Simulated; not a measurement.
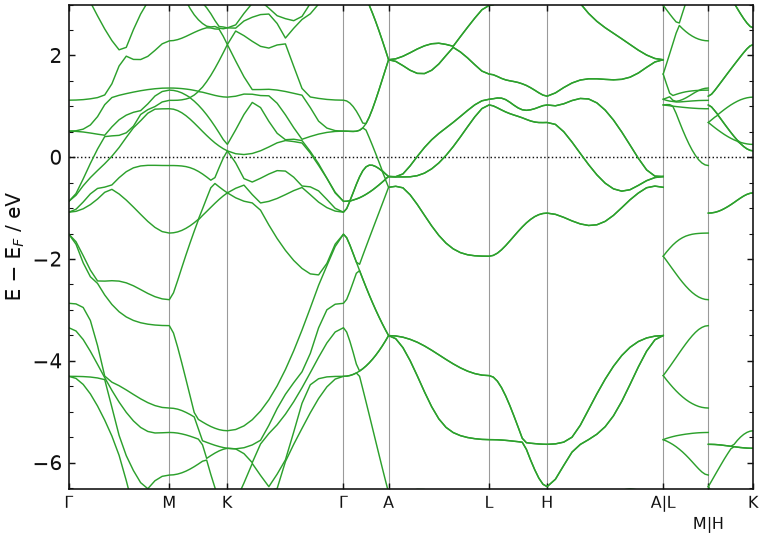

Band structure of VS, space group P6_3/mmc, 4 atoms in the cell. Method: DFT PBE, scalar-relativistic, plane waves, PAW, no spin polarisation, 12×12×8 k mesh, 420 eV cutoff, Gaussian smearing of 0.1 eV. Energies are counted from the Fermi level.

A metal: 4 bands cross the Fermi level along this path. Bands cross the Fermi level on Γ–M, M–K, K–Γ, Γ–A, A–L, H–A and L–M, and not on L–H and H–K. At M the nearest levels lie 0.16 eV below and 0.95 eV above the Fermi level.

The run has no spin polarisation, so a magnetic state may lie lower.

Run time: the PBE single point behind this took 2.1 min (wall time) on one thread of Intel Xeon at 2.5 GHz (Skylake/Cascade Lake). Shared host; development build.
